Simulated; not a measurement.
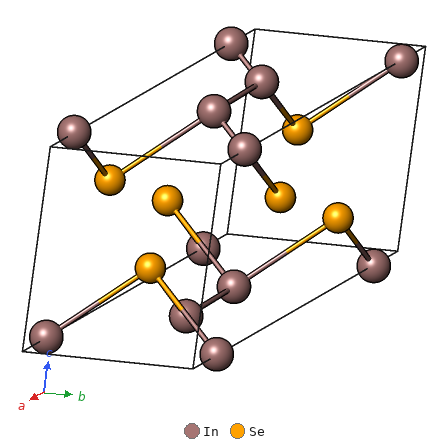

System: InSe, space group C2/m (No. 12). The picture shows the conventional cell.

The given structure:
```
In Se
1.0
     5.86790   -2.05500    0.00000
     5.86790    2.05500    0.00000
    -1.59942    0.00000    4.32366
In Se
2 2
Direct
  0.88400 0.88400 0.00500
  0.11600 0.11600 0.99500
  0.66000 0.66000 0.64200
  0.34000 0.34000 0.35800
```

Calculation: periodic Kohn-Sham DFT of a crystal at fixed atoms, scaled to the stated factor times the given cell; pressure positive in compression. Level: PBEsol.

```tsv
setting	value
method	frozen-core PAW
relativity	scalar
k mesh	7×7×6
occupations	Fermi–Dirac
smearing width	0.02 eV
wave cutoff	420 eV
PAW set	soft_2
```

V(given) is 26.07 Å³/atom.

Predict the pressure and largest field gradient Vzz against V/V(given). The V/V(given) takes the values 0.94, 0.96, 0.98, 0.99, 1.00, 1.01, 1.02, 1.04, 1.06.

The pressure falls from 4.039 GPa at V/V(given) 0.94 to −3.107 GPa at 1.06, and changes sign near 1.00. The largest field gradient Vzz rises from −19.257 1e21 V/m² at V/V(given) 0.94 to −17.113 1e21 V/m² at 1.06. The volume at zero pressure from a fit of the pressures is 26 Å³/atom. The bulk modulus from that fit is 59.1 GPa.

```
V/V(given)  pressure (GPa)  largest field gradient Vzz (1e21 V/m²)
      0.94           4.039                                 -19.257
      0.96           2.477                                 -18.880
      0.98           1.085                                 -18.507
      0.99           0.448                                 -18.325
      1.00          -0.154                                 -18.148
      1.01          -0.721                                 -17.970
      1.02          -1.256                                 -17.794
      1.04          -2.236                                 -17.451
      1.06          -3.107                                 -17.113
```

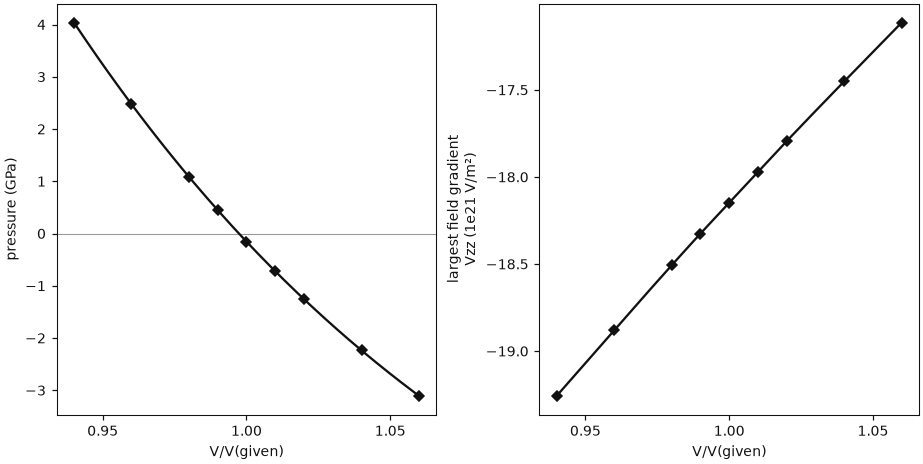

Note: PAW files made with PBE; field gradient without spin-orbit coupling on heavy atoms; the atomic fractions, and in a volume scan the shape, are frozen while scaling, which makes layered, chain and framework solids too stiff.

Run times: 9 timed runs behind this (inputs of 4 atoms) took 16 to 64 s of wall time each (median 22 s), on one thread of Arm Neoverse V2. Launch command: `dft run input.yaml --threads 1 --pin off --max-ram 6144MiB --backend cpu --events-out ev --progress --plain --runs-dir out`. The hosts were shared, so the times are rough. The program was a development build.
